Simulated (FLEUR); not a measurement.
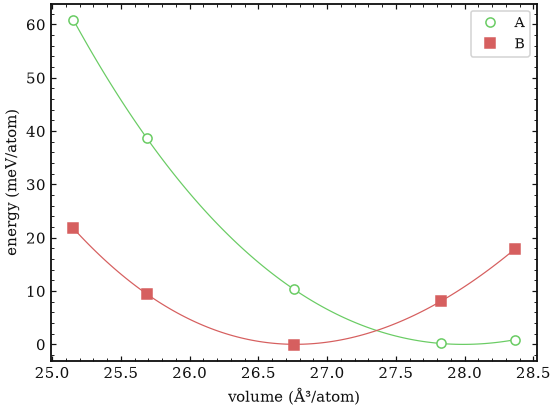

The figure compares two calculations of the energy against volume, each curve from its own zero. The first is for TiTe₂, space group P-3m1 (No. 164).

The cell holds 3 atoms.

Method: all-electron LAPW DFT, no spin polarisation; energies at scaled volumes of the given cell, shape and fractions fixed, counted from the fit's minimum, third-order Birch-Murnaghan fit (FLEUR MaX-R8.1 (later development tree)). Level: RPBE.

- k mesh: 8×8×4
- occupations: Fermi–Dirac
- smearing width: 0.05 eV
- potentials: all electron
- program settings: basis FLAPW, kmax 4.3 1/bohr

In the second, the level changes from RPBE to SCAN.

Question: Which of A and B is the second calculation, and what did the change do?

Answer: B. The equilibrium volume falls from 27.99 to 26.77 Å³/atom (−4.4 %) and the bulk modulus rises from 56.6 to 65.4 GPa (+16 %).

For both, limits of the calculation: the atomic fractions, and in a volume scan the shape, are frozen while scaling, which makes layered, chain and framework solids too stiff.

V0 and the bulk modulus come from third-order Birch–Murnaghan fits.
